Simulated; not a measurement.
System: Li₂Se, space group Fm-3m (No. 225).

Input of the run:
```
crystal:
  lattice:
    - [0.0, 3.0347256483, 3.0347256483]
    - [3.0347256483, 0.0, 3.0347256483]
    - [3.0347256483, 3.0347256483, 0.0]
  atoms:
    - { symbol: Li, position: [0.25, 0.25, 0.25] }
    - { symbol: Li, position: [0.75, 0.75, 0.75] }
    - { symbol: Se, position: [0.0, 0.0, 0.0] }
basis:
  ecutwfc: 420
kpoints:
  mp_grid: { grid: [8, 8, 8] }
hamiltonian:
  xc: pbe
scf:
  occupations: { method: fixed }
output:
  eigenvalues: true
phonons:
  method: dfpt
  dielectric: true
  rigid_motions: translations
  eigenvectors: true
```

Command:
```bash
dft run input.yaml --threads 1 --pin off --max-ram 1228MiB --backend cpu --events-out ev --progress --plain --runs-dir out
```

How it was computed, with an electronic-structure code: optical phonons of an insulator on the approach to the zone centre along x, y and z with the field of polar modes, imaginary frequencies are negative; plane waves with PAW datasets. Level: PBE, no spin polarisation.

wave cutoff 420 eV; k mesh 8×8×8; occupations fixed; pressure −1 GPa.

Describe the result: the polar optical modes, transverse and longitudinal, approaching the zone centre along x.

The transverse (TO, twofold) lines lie at 255.5 and the longitudinal (LO) ones at 361.9 cm⁻¹, the same along x, y and z by the cubic symmetry.

```
at  frequency (cm⁻¹)  degeneracy  dipole strength ((D/Å)²/amu)
 x             255.5           2                          14.9
 x             324.7           3                             0
 x             361.9           1                          7.44
```

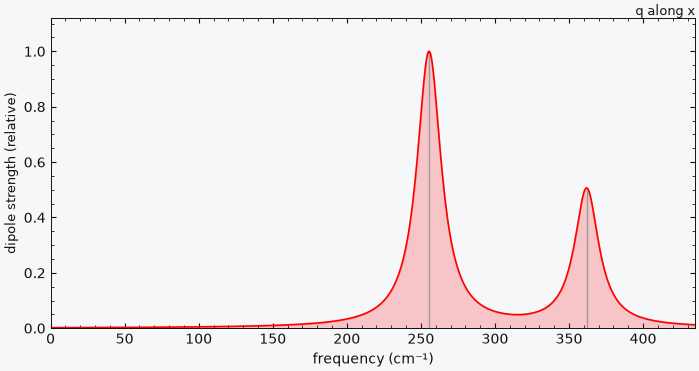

Lines are broadened by Lorentzians of 20 cm⁻¹ full width; the spectrum is scaled to its strongest line.

Time and hardware: the PBE phonon run behind this took 1.8 min of wall time on one thread (processor not recorded). The program was a development build.
